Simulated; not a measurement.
# AlP (F-43m): G0W0 quasiparticle calculation in Python

Aim: a G0W0 quasiparticle calculation, for AlP (F-43m), run from a script.

Computed with an electronic-structure code through its Python package. Level of theory: G0W0 on DFT PBEsol, plane waves, PAW.

**Measured values to compare with.**

The values here are for bulk crystals of zinc-blende AlP ($F\bar{4}3m$) and come from reference works, so they serve as general checks rather than fine tests. The cubic lattice constant is $a = 5.4635 \pm 0.0004$ Å at $298$ K [1]; the same figure is given for room temperature [7], and $0.546$ nm also appears [6]. Thermal expansion and zero-point motion make this cell larger than the static one by roughly $0.01$ to $0.02$ Å, well beyond the quoted uncertainty. An old value for the Al–P bond length, $2.36$ Å [10], agrees with the cell to within $0.01$ Å. The density is given as $2.40 \pm 0.01$ g cm$^{-3}$ at $298$ K [1] and as $2.40$ g cm$^{-3}$ at room temperature [2], but the lattice constant implies a density nearly $2\%$ lower, which makes this figure doubtful. Zinc-blende AlP is reported to transform to rock salt above $170$ kbar [1]. That report is old: the high-pressure phase is now known to be of NiAs type, with an onset near $14$ GPa.

The gap is indirect, with the conduction minimum at $X$ [4]. Absorption at $2$ K puts the indirect excitonic gap, from $\Gamma_{15v}$ to $X_{1c}$, at $2.5 \pm 0.1$ eV [3], while the indirect gap at room temperature is given as $2.43$ eV [4] and $2.41$ eV [5]. The direct excitonic gap at $\Gamma$ is $3.62 \pm 0.02$ eV at $77$ K, from photoluminescence [3]. Infrared reflectivity gives a static dielectric constant of $9.83$ and a high-frequency constant $\varepsilon_\infty$ of $7.56$ [8]; the corresponding values in another compilation are $9.6$ and $7.4$ [9]. The lattice contribution is therefore roughly $2.2$ to $2.3$, and a calculation with clamped ions is to be compared with $\varepsilon_\infty$. Photoelectron spectroscopy of the solid places the Al $2p$ level at a binding energy of $75.2$ eV [11], an old value that seems high for AlP and is a poor reference for computed core levels.

Sources

[1] a printed reference work, on crystal structures of III-V compound semiconductors
[2] a printed reference work, on properties of III-V compound semiconductors
[3] a printed reference work, on electronic properties of aluminium III-V semiconductors
[4] a printed reference work, on metal-insulator-semiconductor capacitance and semiconductor property table
[5] a printed reference work, on semiconductor material properties appendix tables
[6] a printed reference work, on semiconductor band gaps, excitons and lattice parameters
[7] a printed reference work, on lattice constants, bandgaps and elastic constants of semiconductors
[8] a printed reference work, on infrared lattice optical properties of polar semiconductors
[9] a printed reference work, on dielectric constants of III-V semiconductors
[10] a printed reference work, on hardness and chemical bonding in crystalline solids
[11] a printed reference work, on core-level binding energies from photoelectron spectroscopy

The values used for the comparison:

From a printed reference work (monograph), for a bulk crystal of AlP at 300 K: band gap 2.45 eV.

The runs below try to reproduce these values; the comparison stands at the end.

**1. Starting point**

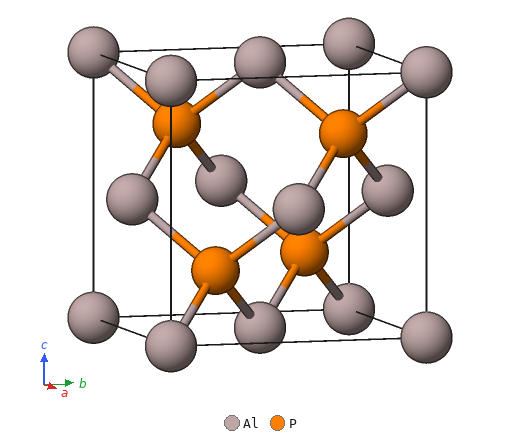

The starting structure, viewed slightly off an axis; aluminium light grey, phosphorus orange. The cell is the conventional one. Atoms on cell faces are repeated.

Input file alp.cif:

```cif
data_AlP
_cell_length_a 3.854439
_cell_length_b 3.854439
_cell_length_c 3.854439
_cell_angle_alpha 60.00000
_cell_angle_beta 60.00000
_cell_angle_gamma 60.00000
_symmetry_space_group_name_H-M 'P 1'
_symmetry_Int_Tables_number 1
loop_
_symmetry_equiv_pos_as_xyz
'x, y, z'
loop_
_atom_site_label
_atom_site_type_symbol
_atom_site_fract_x
_atom_site_fract_y
_atom_site_fract_z
Al1 Al    0.000000    0.000000    0.000000
P2 P    0.250000    0.250000    0.250000
```

**2. The script**

The input, run_gw.py:

```python
"""One-shot GW for AlP."""

import warnings

import dft as az
from ase.io import read

warnings.simplefilter("ignore", az.DeckWarning)

atoms = read("alp.cif")
alp = az.Crystal.from_ase(atoms)

setup = alp.calculation()
setup = setup.kpoints(4)
setup = setup.functional("PBEsol")
setup = setup.basis(550)
setup = setup.occupations("fixed")
setup = setup.gw(empty_bands=80, screening_cutoff=100, quasiparticle_bands=("v3", "c1"))
events = []
res = setup.session().plan().execute(on_event=events.append, runs_dir="gw_run")
gw = next(e["data"] for e in events if e["event"] == "gw_qp")
top = gw["frontier_bands"]["highest_filled_band"]
print(" k band    E_KS   Sigma_x  Sigma_c     Vxc      Z    E_QP (eV)")
for qp in gw["qp"]:
    print(f"{qp['ik']:2d} {qp['band']:4d} {qp['eps_ks_ev']:7.3f} {qp['sigma_x_ev']:9.3f} {qp['sigma_c_at_ks_ev']:8.3f} {qp['vxc_ev']:8.3f} {qp['z']:6.3f} {qp['e_qp_ev']:8.3f}")
for key, label in (("eps_ks_ev", "Kohn-Sham"), ("e_qp_ev", "G0W0")):
    filled = max(qp[key] for qp in gw["qp"] if qp["band"] <= top)
    empty = min(qp[key] for qp in gw["qp"] if qp["band"] > top)
    print(f"{label} gap on the mesh: {empty - filled:.3f} eV")
print("static dielectric eigenvalues (RPA, this mesh):", [round(e, 3) for e in gw["screening"][0]["eps_tensor_eigenvalues"]])
```

**3. Launch**

Launch:

```sh
$ python run_gw.py
```

Output:

```text
 k band    E_KS   Sigma_x  Sigma_c     Vxc      Z    E_QP (eV)
 0    2   5.080   -16.015    1.568  -13.826  0.766    4.606
 0    3   5.080   -16.015    1.568  -13.826  0.766    4.606
 0    4   5.080   -16.015    1.568  -13.826  0.766    4.606
 0    5   8.309    -8.377   -4.190  -13.187  0.780    8.791
 1    2   1.856   -15.856    2.484  -12.598  0.745    1.282
 1    3   4.631   -15.914    1.670  -13.598  0.765    4.138
 1    4   4.631   -15.914    1.670  -13.598  0.765    4.138
 1    5   8.323    -7.186   -4.075  -11.838  0.782    8.772
 2    2  -0.538   -15.932    3.519  -11.513  0.722   -1.185
 2    3   4.307   -16.006    1.800  -13.527  0.764    3.791
 2    4   4.307   -16.006    1.800  -13.527  0.764    3.791
 2    5   7.808    -7.308   -3.940  -11.800  0.784    8.239
 3    2   2.161   -16.323    2.386  -13.211  0.748    1.621
 3    3   3.764   -15.615    1.896  -13.009  0.761    3.226
 3    4   3.764   -15.615    1.896  -13.009  0.761    3.226
 3    5   7.820    -5.937   -3.919  -10.307  0.786    8.173
 4    2   0.116   -16.236    3.259  -12.120  0.713   -0.503
 4    3   2.357   -15.167    2.208  -12.192  0.754    1.783
 4    4   3.503   -15.713    2.003  -12.972  0.759    2.946
 4    5   7.733    -5.629   -3.920   -9.965  0.788    8.059
 5    2   0.683   -16.284    3.017  -12.442  0.744    0.073
 5    3   2.184   -15.068    2.276  -12.008  0.753    1.597
 5    4   4.225   -15.846    1.769  -13.404  0.763    3.714
 5    5   8.741    -5.936   -4.160  -10.610  0.783    9.142
 6    2  -0.293   -16.360    3.457  -12.025  0.704   -0.931
 6    3   2.939   -15.729    2.211  -12.728  0.755    2.347
 6    4   2.939   -15.729    2.211  -12.728  0.755    2.347
 6    5   6.482    -5.231   -3.690   -9.228  0.793    6.725
 7    2   0.112   -16.478    3.267  -12.347  0.734   -0.506
 7    3   1.829   -15.023    2.428  -11.763  0.750    1.205
 7    4   2.188   -14.669    2.178  -11.719  0.755    1.608
 7    5   9.277    -6.106   -4.084  -10.572  0.780    9.574
Kohn-Sham gap on the mesh: 1.401 eV
G0W0 gap on the mesh: 2.118 eV
static dielectric eigenvalues (RPA, this mesh): [11.428, 11.428, 11.428]
```

It took 12 s on 1 thread of Arm Neoverse V1, shared host; peak memory 0.42 GiB.

**4. Size and end state of the run**

The report of the run holds:

```tsv
item	value
SCF cycles in all	6
k-points solved	8
plane waves	1243
bands	8
valence electrons	8
free energy (eV)	-1265.63216
Fermi level (eV)	5.080
lowest empty less highest filled level on the mesh, by band count (eV)	1.401
```

**5. Summary of results**

| quantity | value |
| --- | --- |
| free energy of the DFT start | -1265.6322 eV (-632.8161 eV/atom) |
| gap on the mesh (DFT) | 1.40 eV |
| quasiparticle gap | 2.118 eV |

A measured gap of AlP is 2.45 eV (300 K; a printed reference work (monograph)); the calculated 2.12 eV misses it by -13.6 %. That is the quasiparticle gap on this mesh. On the mesh the gap is 1.40 eV; the true edges may lie between its points. Caveats:
- Absolute energies stand on the zero of these potentials, so only differences at equal settings mean something. A total without «per atom» is that of the cell as typed.
- Energy and stress would still move on a finer k-point mesh.
- The structure is a deposited one; the phase is the one named, whichever is stable at ambient conditions.
- Mesh, empty bands and screening cutoff are small, so the quasiparticle gap isn't converged, and it is read on the mesh points alone.
